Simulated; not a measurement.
Read the following structure.

```yaml
crystal:
  lattice:
    - [5.27127, 0.00000, 0.00000]
    - [0.00000, 5.27127, 0.00000]
    - [0.00000, 0.00000, 5.27127]
  atoms:
    - { symbol: In, position: [0.00000, 0.00000, 0.00000] }
    - { symbol: P, position: [0.50000, 0.00000, 0.00000] }
    - { symbol: In, position: [0.00000, 0.50000, 0.50000] }
    - { symbol: P, position: [0.50000, 0.50000, 0.50000] }
    - { symbol: In, position: [0.50000, 0.00000, 0.50000] }
    - { symbol: P, position: [0.00000, 0.00000, 0.50000] }
    - { symbol: In, position: [0.50000, 0.50000, 0.00000] }
    - { symbol: P, position: [0.00000, 0.50000, 0.00000] }
```

Question: Say what kind of structure these coordinates give.

Answer: The solid is InP. The space group is Fm-3m (No. 225); the lattice is face-centred cubic. Type of structure: rock salt (NaCl type). The cell comprises 4 formula units: 4 In, 4 P. Each In atom has six P in an octahedral arrangement at 2.64 Å around it. Each P atom is coordinated by six In in an octahedral arrangement at 2.64 Å. The bonds build a three-dimensional framework.

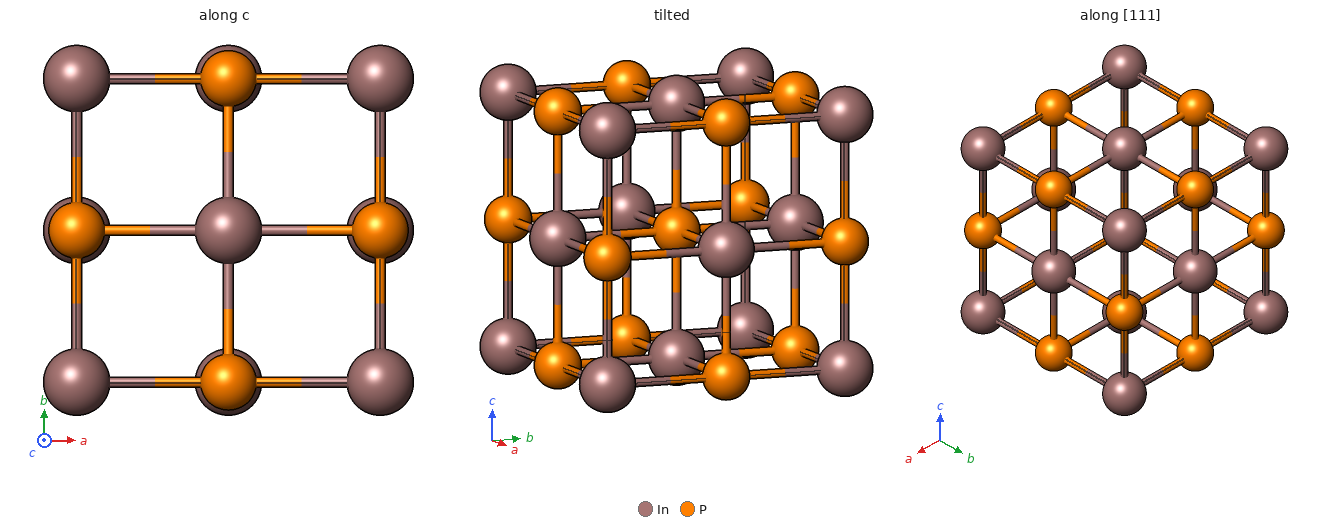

The crystal in a ball-and-stick representation, seen along the c axis, slightly off an axis and along [111]. Lines trace the edges of the conventional unit cell.

The structure was taken from a structure as deposited in the Crystallography Open Database. It was relaxed with DFT LDA, scalar-relativistic, plane waves, PAW under a constraint or pressure on the cell, so some stress remains.

At this level of theory the cell isn't at rest (compressed, at 9 GPa), so its distances can differ from those at equilibrium, the more so the softer the solid.

The LDA cell relaxation behind this (2 atoms in its input) needed 38 s on one thread of Intel Xeon at 2.5 GHz (Skylake/Cascade Lake), with a peak memory of 0.38 GiB. The command was `dft run input.yaml --threads 1 --pin off --max-ram 3072MiB --backend cpu --events-out ev --progress --plain --runs-dir out`. The host was shared, and the program was a development build.
